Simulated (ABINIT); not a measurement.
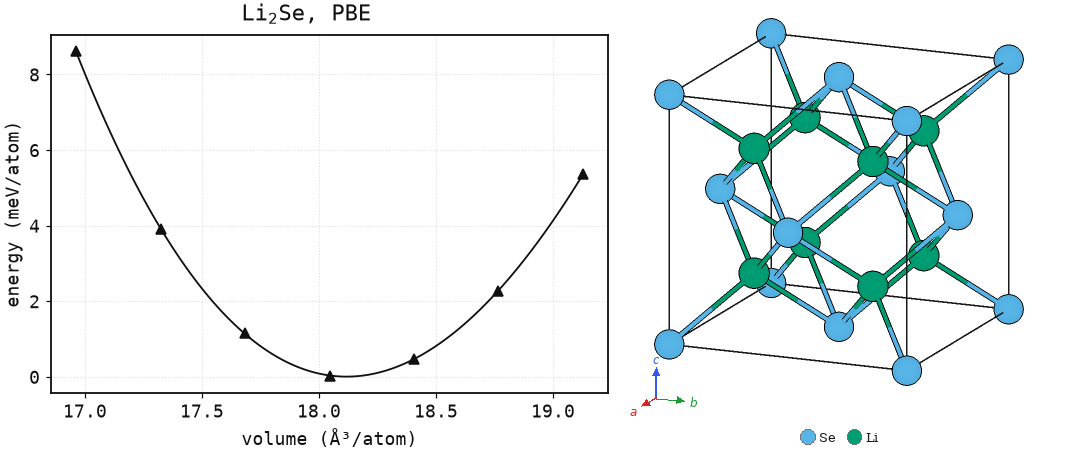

The figure shows the energy against volume for Li₂Se, space group Fm-3m (No. 225). The conventional cell is drawn beside the plot.

Structure:
```cif
data_structure
_symmetry_space_group_name_H-M 'P 1'
_symmetry_Int_Tables_number 1
_cell_length_a 4.2462
_cell_length_b 4.2462
_cell_length_c 4.2462
_cell_angle_alpha 60.000
_cell_angle_beta 60.000
_cell_angle_gamma 60.000
_cell_volume 54.14
loop_
_atom_site_label
_atom_site_type_symbol
_atom_site_fract_x
_atom_site_fract_y
_atom_site_fract_z
_atom_site_occupancy
Se1 Se 0.00000 0.00000 0.00000 1
Li1 Li 0.75000 0.75000 0.75000 1
Li2 Li 0.25000 0.25000 0.25000 1
```

How it was computed, with ABINIT 10.8.3: plane-wave DFT, no spin polarisation; energies at scaled volumes of the given cell, shape and fractions fixed, counted from the fit's minimum, third-order Birch-Murnaghan fit. Level: PBE.

```json
{"setting": "k mesh", "value": "8×8×8"}
{"setting": "occupations", "value": "Fermi–Dirac"}
{"setting": "smearing width", "value": "0.05 eV"}
{"setting": "potentials", "value": "JTH PAW PBE v2.0"}
{"setting": "wave cutoff", "value": "408.2 eV"}
{"setting": "program settings", "value": "ecut fine grid 816.342 eV"}
```

This calculation gives: equilibrium volume 18.12 Å³/atom and bulk modulus 33.4 GPa.

Now Li is replaced by K on all its sites, which gives K₂Se in the same structure. The second calculation uses wave cutoff 435.3822 eV and k mesh 6×6×6. What happens?

The equilibrium volume rises from 18.12 to 38.89 Å³/atom (+115 %) and the bulk modulus falls from 33.4 to 16.5 GPa (−51 %).

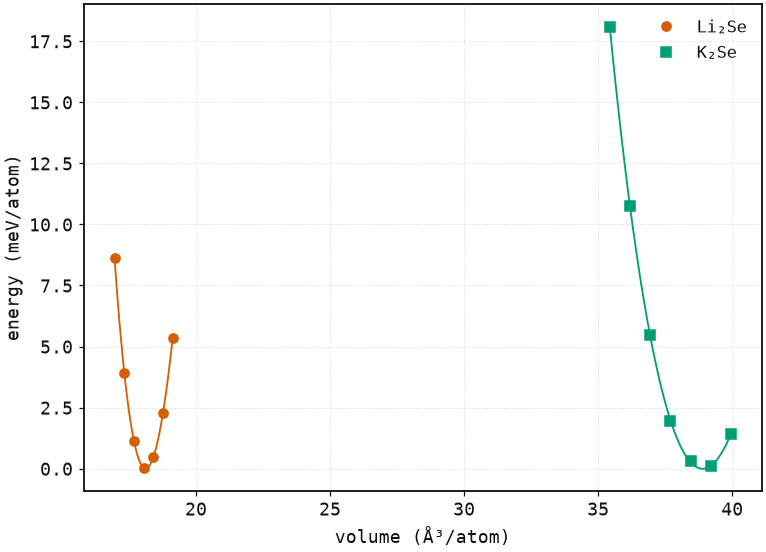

The two results together.

For both, limits of the calculation: pressures at fixed basis lie under the slope of the energies.

V0 and the bulk modulus come from third-order Birch–Murnaghan fits.

Cost: of two timed runs behind this (PBE equation of state; inputs of 3 atoms), the shorter needed 64 s of wall time and the longer 2.7 min, on one thread of Arm Neoverse V1. Launch command: `abinit run.abi > log 2>&1`. The hosts were shared with other jobs, which can slow a run.
